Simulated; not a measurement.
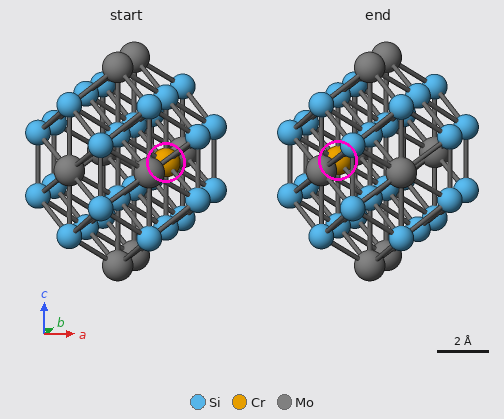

The two relaxed end points of a path for a defect cell of composition CrSi16Mo6 (23 atoms in the cell). The picture is a ball-and-stick view of the atoms within 5.2 Å of the middle of the path, seen slightly off an axis. The moving atom is ringed, with any periodic copies. Bonds to atoms that aren't drawn are left out.

Theory: DFT PBE, scalar-relativistic, plane waves, PAW.

Input file:
```yaml
crystal:
  lattice:
    - [-6.4336947495, 0.0, 0.0]
    - [0.0, -6.4336947495, 0.0]
    - [0.0, 0.0, 7.873019934]
  atoms:
    - { symbol: Si, position: [0.7500764377, 0.7415361561, 0.8405085964] }
    - { symbol: Si, position: [0.5, 0.5, 0.3292927444] }
    - { symbol: Si, position: [0.2499235623, 0.7415361561, 0.8405085964] }
    - { symbol: Si, position: [0.0, 0.5, 0.3364781603] }
    - { symbol: Si, position: [0.7500764377, 0.2584638439, 0.8405085964] }
    - { symbol: Si, position: [0.5, 0.0, 0.3323729938] }
    - { symbol: Si, position: [0.2499235623, 0.2584638439, 0.8405085964] }
    - { symbol: Si, position: [1.0, 1.0, 0.3314125665] }
    - { symbol: Si, position: [0.7500764377, 0.7415361561, 0.1594914036] }
    - { symbol: Si, position: [0.5, 0.5, 0.6707072556] }
    - { symbol: Si, position: [0.2499235623, 0.7415361561, 0.1594914036] }
    - { symbol: Si, position: [0.0, 0.5, 0.6635218397] }
    - { symbol: Si, position: [0.7500764377, 0.2584638439, 0.1594914036] }
    - { symbol: Si, position: [0.5, 0.0, 0.6676270062] }
    - { symbol: Si, position: [0.2499235623, 0.2584638439, 0.1594914036] }
    - { symbol: Si, position: [1.0, 1.0, 0.6685874335] }
    - { symbol: Cr, position: [0.5, 0.5, 0.0] }
    - { symbol: Mo, position: [0.2499683641, 0.2517775274, 0.5] }
    - { symbol: Mo, position: [0.7500316359, 0.2517775274, 0.5] }
    - { symbol: Mo, position: [0.5, 0.0, 0.0] }
    - { symbol: Mo, position: [0.2499683641, 0.7482224726, 0.5] }
    - { symbol: Mo, position: [0.0, 1.0, 0.0] }
    - { symbol: Mo, position: [0.7500316359, 0.7482224726, 0.5] }
basis:
  ecutwfc: 420
  xc_grid: 2
kpoints:
  mp_grid: { grid: [4, 4, 3], shift: [0.5, 0.5, 0.0] }
hamiltonian:
  xc: pbe
scf:
  occupations: { method: gaussian, width: 0.1 }
output:
  forces: true
neb:
  images: 3
  f_tol: 0.05
  max_iterations: 70
  order_check: false
  final_atoms:
    - { symbol: Si, position: [0.7499238743, 0.7415358597, 0.8405086676] }
    - { symbol: Si, position: [0.5, 0.5, 0.3364784698] }
    - { symbol: Si, position: [0.2500761257, 0.7415358597, 0.8405086676] }
    - { symbol: Si, position: [0.0, 0.5, 0.3292923623] }
    - { symbol: Si, position: [0.7499238743, 0.2584641403, 0.8405086676] }
    - { symbol: Si, position: [0.5, 0.0, 0.3314125509] }
    - { symbol: Si, position: [0.2500761257, 0.2584641403, 0.8405086676] }
    - { symbol: Si, position: [1.0, 1.0, 0.3323731217] }
    - { symbol: Si, position: [0.7499238743, 0.7415358597, 0.1594913324] }
    - { symbol: Si, position: [0.5, 0.5, 0.6635215302] }
    - { symbol: Si, position: [0.2500761257, 0.7415358597, 0.1594913324] }
    - { symbol: Si, position: [0.0, 0.5, 0.6707076377] }
    - { symbol: Si, position: [0.7499238743, 0.2584641403, 0.1594913324] }
    - { symbol: Si, position: [0.5, 0.0, 0.6685874491] }
    - { symbol: Si, position: [0.2500761257, 0.2584641403, 0.1594913324] }
    - { symbol: Si, position: [1.0, 1.0, 0.6676268783] }
    - { symbol: Cr, position: [0.0, 0.5, 0.0] }
    - { symbol: Mo, position: [0.2500316869, 0.2517776127, 0.5] }
    - { symbol: Mo, position: [0.7499683131, 0.2517776127, 0.5] }
    - { symbol: Mo, position: [0.5, 0.0, 0.0] }
    - { symbol: Mo, position: [0.2500316869, 0.7482223873, 0.5] }
    - { symbol: Mo, position: [0.0, 1.0, 0.0] }
    - { symbol: Mo, position: [0.7499683131, 0.7482223873, 0.5] }
```

Launched with:
```bash
dft run input.yaml --threads 4 --pin off --max-ram 10240MiB --backend cpu --events-out ev --progress --plain --runs-dir out
```

> Predict the minimum-energy path and its barrier.

The two ends have the same energy, and the highest point, image 2, lies 5.86 eV above the start. The Cr atom travels furthest, 3.22 Å from end to end, along −a, on a straight line. At the highest image its nearest neighbour (Si) is 2.31 Å away, against 2.57 Å at the start, and the surrounding atoms stand up to 0.31 Å off the mean of their end positions. The band converged in 5 iterations. The largest component of the band force went from 4.6 to 0.016 eV/Å. The climbing image converged on the top of the path. Its curvatures weren't checked.

Energies of the converged images:

```csv
image,path (Å),E (eV)
0,0.00,0.000
1,0.88,2.674
2,1.75,5.855
3,2.63,2.674
4,3.50,0.000
```

The geometry at the top of the path:

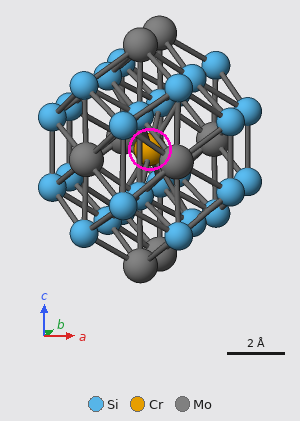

Limits of the set-up: the periodic images lie only 6.4 Å apart, so the values are limited by the cell's size; an element that often carries a moment was run without spin polarisation.

The run took 4.9 min on 4 threads of Intel(R) Xeon(R) 6975P-C (Granite Rapids) (shared host), peak memory 2.9 GiB.
